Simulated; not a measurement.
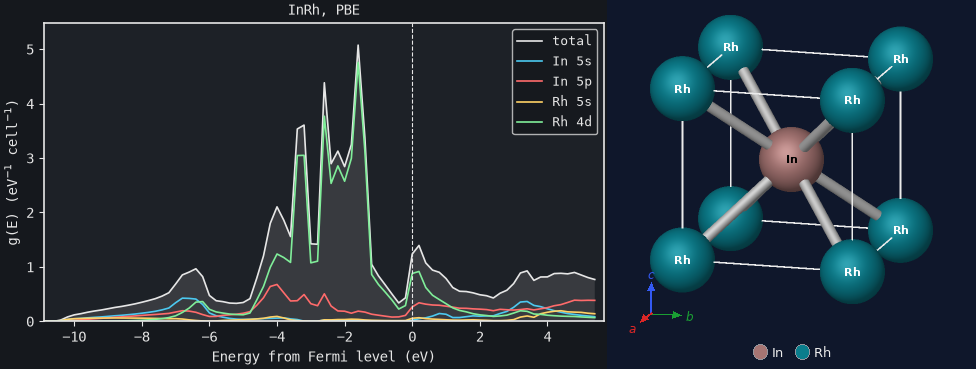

Density of states of InRh, space group Pm-3m, 2 atoms in the cell, beside the structure. DFT, PBE, all-electron LAPW, scalar-relativistic, no spin polarisation, 13×13×13 k mesh. Energies are counted from the Fermi level. The partial curves are projected on atomic shells.

It is a metal. The density of states at the Fermi level isn't well fixed here: it changes fast, and within 0.3 eV it runs from 0.38 to 1.4 per eV and cell. Over the range shown, the centre of the Rh 4d weight lies 2.1 eV below the Fermi level, and about 85 % of the shell is filled.

The cell is at 6 GPa in this functional.

Cost: the run behind this (2 atoms in its input) took 67 s on one thread (processor not recorded). The program was a development build.
